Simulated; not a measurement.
# LaC2 (I4/mmm): reference runs

How does LaC2 come out in PBE? The cell is run as given and disturbed.

Program: an electronic-structure code. These are calculated values, not measurements. Logs are shortened: lines on timing, memory, paths and dates and some standing lists are left out, and cuts for length are marked.

**1. Starting point**

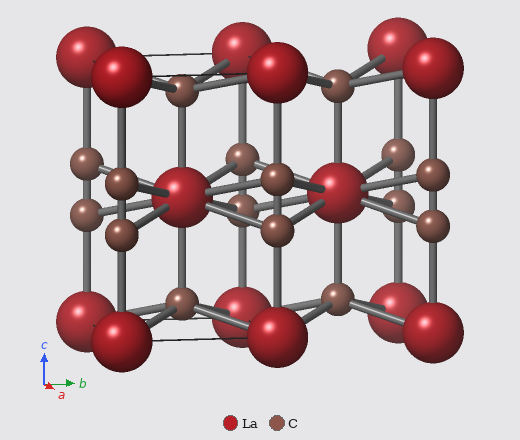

The structure, seen slightly off an axis (lanthanum red, carbon brown).

**2. Single point, PBE**

File input.yaml:

```yaml
crystal:
  lattice:
    - [-1.967, 1.967, 3.286]
    - [1.967, -1.967, 3.286]
    - [1.967, 1.967, -3.286]
  atoms:
    - { symbol: La, position: [0.0, 0.0, 0.0] }
    - { symbol: C, position: [0.597, 0.597, 0.0] }
    - { symbol: C, position: [0.403, 0.403, 0.0] }
hamiltonian:
  xc: pbe
  pseudopotentials: { kind: paw }
kpoints:
  mp_grid: { grid: [10, 10, 10] }
scf:
  occupations: { method: fermi_dirac, width: 0.05 }
output:
  forces: true
  stress: true
  eigenvalues: true
```

Potentials or basis: built-in PAW.

Launch:

```sh
dft run input.yaml --threads 2 --pin off --max-ram 5120MiB --backend cpu --events-out ev --progress --plain --runs-dir out
```

What it wrote:

```text
Warning: RAYON_NUM_THREADS=2 ignored (pool sized by the plan → 2); use --threads N
Engine: dft, x86_64-unknown-linux-gnu
Pseudopotentials: kind: paw
Pseudopotential: La, paw, valence charge 11, recommended cutoff 420 eV (normal), La.paw
Pseudopotential: C, paw, valence charge 4, recommended cutoff 420 eV (normal), C.paw
Functional definition: PBE
  parameter kappa = 0.804
  parameter beta = 0.06672455060314922
  exchange = pbe_x(kappa = kappa, mu = beta*pi^2/3)
  correlation = pbe_c(beta = beta)
Crystal: 3 atoms, lattice volume = 50.855 Å³
Basis set: ecut = 420 eV, 1007 PW (Γ), exchange–correlation on 60×60×60 points (8 copies of the dense FFT grid, shifted against one another)
Bands: 14, of which v1, the nominal top of the filled ones, is band 10 counted from 1 (9 counted from 0)
Symmetry: 16 space group operations
Space group: I4/mmm (ITA 139), of the structure as read, at distance tolerance 3.7e-5 Å
k-points: 102 of 1000
Non-local potential: La, projectors of the file, l = 0: 3, l = 1: 2, l = 2: 2, l = 3: 3
Non-local potential: C, projectors of the file, l = 0: 2, l = 1: 2, l = 2: 1
PAW form: soft (Blöchl's): semilocal exchange-correlation on the pseudo side does not see the compensation charge
PAW one-centre angular grid: La, 590 points (default); XC on 64 Gauss nodes
PAW one-centre angular grid: C, 110 points (default); XC on 64 Gauss nodes
Initial density: superposition of atomic densities (neutral atoms: chi_scale 0, normalization atom), corrected by the library's trained network
Initial wavefunctions: pseudopotential atomic-orbital guess
Functional: x = pbe(κ = 0.804, μ = 0.2195149727645171), c = pbe(β = 0.06672455060314922)
SCF iter   1: F=—  HF=-6752.455885 eV  |F-HF|=—  |Δ(HF+E_count)|=         —  Δρ=2.63e-3  dr2=6.17e-3  ethr=1.77e-3  ⟨swp⟩=4.3  Hψ=6770  notcnv=0
preconditioner: auto → Kerker (q_TF=auto, 2.315 Å⁻¹)  [metal: Δε(μ)=0.012 eV  Ē_g=11.378 eV  σ=0.050 eV  W_gap=0.06  n_scr=14 (ndim 8)  ℏωp=21.5 eV  f_vac=0.000  D(μ)=1.27/eV (n_scr^D=10)]
SCF iter   2: F=—  HF=-6752.456202 eV  |F-HF|=—  |Δ(HF+E_count)|=   3.17e-4  Δρ=1.26e-3  dr2=1.18e-3  ethr=3.25e-5  ⟨swp⟩=2.6  Hψ=3440  notcnv=0
SCF iter   3: F=—  HF=-6752.456875 eV  |F-HF|=—  |Δ(HF+E_count)|=   6.73e-4  Δρ=4.63e-4  dr2=1.23e-4  ethr=6.23e-6  ⟨swp⟩=2.0  Hψ=2073  notcnv=0
SCF iter   4: F=—  HF=-6752.456907 eV  |F-HF|=—  |Δ(HF+E_count)|=   3.21e-5  Δρ=8.69e-5  dr2=4.42e-6  ethr=6.49e-7  ⟨swp⟩=2.4  Hψ=2304  notcnv=0
SCF iter   5: F=—  HF=-6752.456908 eV  |F-HF|=—  |Δ(HF+E_count)|=   9.12e-7  Δρ=2.57e-5  dr2=4.43e-7  ethr=2.33e-8  ⟨swp⟩=2.4  Hψ=2195  notcnv=0
SCF iter   6: F=-6752.456908 eV  HF=-6752.456908 eV  |F-HF|=1.06e-8  |Δ(HF+E_count)|=   1.91e-7  Δρ=6.32e-6  dr2=2.36e-8  ethr=5.26e-10  ⟨swp⟩=6.3  Hψ=7037  notcnv=0
SCF 1 converged in 6 iterations: F = -6752.456908 eV  dr2 = 2.36e-8
SCF converged after 6 iterations
Free energy (F): -6752.456908 eV
Harris-Foulkes:  -6752.456908 eV  (|F-HF|=1.06e-8)
Internal energy: -6752.446896 eV  (E = F + TS)
E sigma→0 (E₀):  -6752.451902 eV
Entropy (-TS):   -0.010012 eV (-3.337 meV/atom)
Fermi energy:    10.493202 eV
--- Per-component energies (eV) ---
  E_band       = -27.944298
  E_kinetic    = 366.333935
  E_local      = -515.271789  (includes V_loc(G=0)·N_el)
  E_nonlocal   = 152.038525
  E_hartree    = 155.464138
  E_xc         = -234.566304
  E_vxc        = -265.276332  (∫ρ·V_xc dr)
  E_paw        = -5614.695146  (= ΣΔE_a)
  E_vpaw       = -76.695914  (= ΣTr[D̂ρ^β])
  E_aug_tail   = 0.000013  (compensation charges beyond the density's cutoff)
  E_ewald      = -1061.750269
  E_smearing   = -0.010012  (= −TS)
  E_closure    = 0.000000  (closes the sum)
  Σ components = -6752.456908   (vs F -6752.456908, Δ=0.00e0)
--- Forces (eV/Å), atoms counted from 1 ---
  atom   1  La     0.00000000     0.00000000     0.00000000
  atom   2  C     -0.00000000    -0.00000000     1.25621060
  atom   3  C      0.00000000     0.00000000    -1.25621060
  max |Σ_I F_I| component: 1.39e-17 eV/Å
--- Stress (GPa, compression-positive) ---
        0.904503      -0.000000       0.000000
       -0.000000       0.904503      -0.000000
        0.000000       0.000000       4.912326
  P = ⅓ Tr σ = 2.2404 GPa (22.404 kbar)
--- Band table (eV; the first three rows and the last of 102) ---
  k-point 0: bands = ["-22.0582", "-5.5909", "-5.5909", "-5.4389", "-4.4165", "5.5069", "5.6504", "7.1744", "7.1744", "10.4332", "10.4332", "11.0334", "12.3104", "12.9067"]
  k-point 1: bands = ["-22.0466", "-5.9159", "-5.6363", "-5.4588", "-4.0396", "5.4277", "5.6642", "6.7173", "7.1323", "10.0910", "10.8337", "11.3857", "12.4761", "12.8827"]
  k-point 2: bands = ["-22.0166", "-6.3154", "-5.7533", "-5.5117", "-3.6201", "5.3053", "5.5525", "6.3783", "7.0943", "9.4317", "11.7279", "12.0934", "12.7055", "12.7398"]
  k-point 101: bands = ["-21.9971", "-6.1523", "-5.7475", "-5.7475", "-4.3377", "5.0223", "7.0015", "7.0015", "7.7317", "9.7880", "12.7045", "12.7208", "12.7574", "12.7574"]
```

It took 1.9 s on 2 threads of AMD EPYC 7B13 (Zen 3), shared host; peak memory 0.43 GiB.

Results:

```yaml
Free_energy: -6752.4569 eV
Pressure: 2.2 GPa
Largest_force: 1.256 eV/Å
Band_gap_on_the_k_mesh: none (metal or under the smearing width)
```

Forces in eV/Å, atoms in the order of the input:
```
La   0.000  0.000  0.000
C    0.000  0.000  1.256
C    0.000  0.000 -1.256
```

Spin-orbit coupling is left out, which matters for the levels of La.

**3. Single point, PBE (atoms moved at random, drawn with an rms of 0.05 Å)**

input.yaml: that of step 2 with these lines changed.

```diff
@@ -6,5 +6,5 @@
   atoms:
-    - { symbol: La, position: [0.0, 0.0, 0.0] }
-    - { symbol: C, position: [0.597, 0.597, 0.0] }
-    - { symbol: C, position: [0.403, 0.403, 0.0] }
+    - { symbol: La, position: [-0.011393, -0.000635, -0.009376] }
+    - { symbol: C, position: [0.585443, 0.599406, -0.004367] }
+    - { symbol: C, position: [0.399761, 0.393778, -0.004017] }
 hamiltonian:
```

Potentials or basis: built-in PAW.

Launch:

```sh
dft run input.yaml --threads 2 --pin off --max-ram 5120MiB --backend cpu --events-out ev --progress --plain --runs-dir out
```

What it wrote:

```text
Warning: RAYON_NUM_THREADS=2 ignored (pool sized by the plan → 2); use --threads N
Engine: dft, x86_64-unknown-linux-gnu
Pseudopotentials: kind: paw
Pseudopotential: La, paw, valence charge 11, recommended cutoff 420 eV (normal), La.paw
Pseudopotential: C, paw, valence charge 4, recommended cutoff 420 eV (normal), C.paw
Functional definition: PBE
  parameter kappa = 0.804
  parameter beta = 0.06672455060314922
  exchange = pbe_x(kappa = kappa, mu = beta*pi^2/3)
  correlation = pbe_c(beta = beta)
Crystal: 3 atoms, lattice volume = 50.855 Å³
Basis set: ecut = 420 eV, 1007 PW (Γ), exchange–correlation on 60×60×60 points (8 copies of the dense FFT grid, shifted against one another)
Bands: 14, of which v1, the nominal top of the filled ones, is band 10 counted from 1 (9 counted from 0)
Symmetry: 1 space group operations
[... 29 lines left out ...]
  E_kinetic    = 365.718539
  E_local      = -512.325852  (includes V_loc(G=0)·N_el)
  E_nonlocal   = 151.850402
  E_hartree    = 154.437454
  E_xc         = -234.447267
  E_vxc        = -265.125064  (∫ρ·V_xc dr)
  E_paw        = -5614.599196  (= ΣΔE_a)
  E_vpaw       = -76.577835  (= ΣTr[D̂ρ^β])
  E_aug_tail   = 0.000013  (compensation charges beyond the density's cutoff)
  E_ewald      = -1063.085131
  E_smearing   = -0.009979  (= −TS)
  E_closure    = -0.000000  (closes the sum)
  Σ components = -6752.461016   (vs F -6752.461016, Δ=0.00e0)
--- Forces (eV/Å), atoms counted from 1 ---
  atom   1  La    -0.01844239     0.13717805    -0.10064886
  atom   2  C     -0.08997028     0.03399848     0.44949833
  atom   3  C      0.10841302    -0.17117652    -0.34882794
  max |Σ_I F_I| component: 2.15e-5 eV/Å
--- Stress (GPa, compression-positive) ---
        0.979019      -0.039736       0.204189
       -0.039736       0.956859      -0.202436
        0.204189      -0.202436       1.883926
  P = ⅓ Tr σ = 1.2733 GPa (12.733 kbar)
--- Band table (eV; the first three rows and the last of 504) ---
  k-point 0: bands = ["-22.0475", "-5.5819", "-5.5794", "-5.4333", "-4.3344", "5.4670", "5.6582", "7.2320", "7.2334", "10.3853", "10.3880", "11.0525", "12.3206", "12.9182"]
  k-point 1: bands = ["-22.0359", "-5.8951", "-5.6260", "-5.4534", "-3.9673", "5.3893", "5.6758", "6.7636", "7.1908", "10.0516", "10.7865", "11.4043", "12.4834", "12.8940"]
  k-point 2: bands = ["-22.0058", "-6.2907", "-5.7430", "-5.5068", "-3.5501", "5.2685", "5.5846", "6.3948", "7.1518", "9.4016", "11.6887", "12.1100", "12.7112", "12.7532"]
  k-point 503: bands = ["-21.9862", "-6.1519", "-5.7392", "-5.7366", "-4.2512", "4.9912", "7.0507", "7.0538", "7.7520", "9.7945", "12.7110", "12.7306", "12.7678", "12.7679"]
```

Run time: 13 s. Hardware: 2 threads of AMD EPYC 7B13 (Zen 3), shared host; peak memory 0.74 GiB.

Results:

```
Free energy            : -6752.4610 eV
Pressure               : 1.3 GPa
Largest force          : 0.460 eV/Å
Band gap on the k mesh : none (metal or under the smearing width)
```

Forces on the atoms (eV/Å):
```
La  -0.018  0.137 -0.101
C   -0.090  0.034  0.449
C    0.108 -0.171 -0.349
```

Levels at points of the mesh, in eV from the Fermi level:
| k point | band 5 | band 6 | band 7 | band 8 | band 9 | band 10 | band 11 | band 12 | band 13 | band 14 |
| --- | --- | --- | --- | --- | --- | --- | --- | --- | --- | --- |
| (0.00, 0.00, 0.00) | -14.81 | -5.00 | -4.81 | -3.24 | -3.24 | -0.09 | -0.08 | 0.58 | 1.85 | 2.45 |
| (0.00, 0.00, -0.50) | -14.78 | -5.13 | -3.59 | -3.51 | -3.12 | -2.19 | 2.09 | 2.15 | 2.20 | 2.35 |
| (0.00, -0.50, 0.00) | -13.42 | -6.69 | -4.92 | -4.60 | -2.26 | 1.00 | 1.49 | 1.99 | 2.37 | 2.40 |
| (0.00, -0.50, -0.50) | -13.42 | -6.69 | -4.92 | -4.60 | -2.25 | 1.00 | 1.49 | 1.99 | 2.37 | 2.40 |
| (-0.50, 0.00, 0.00) | -13.42 | -6.59 | -4.98 | -4.57 | -2.35 | 1.08 | 1.47 | 1.98 | 2.37 | 2.41 |
| (-0.50, 0.00, -0.50) | -13.42 | -6.59 | -4.97 | -4.57 | -2.35 | 1.08 | 1.47 | 1.98 | 2.37 | 2.41 |
| (-0.50, -0.50, 0.00) | -14.78 | -5.13 | -3.59 | -3.49 | -3.12 | -2.21 | 2.09 | 2.15 | 2.20 | 2.35 |
| (-0.50, -0.50, -0.50) | -14.72 | -5.48 | -3.42 | -3.42 | -2.72 | -0.68 | 2.24 | 2.26 | 2.30 | 2.30 |
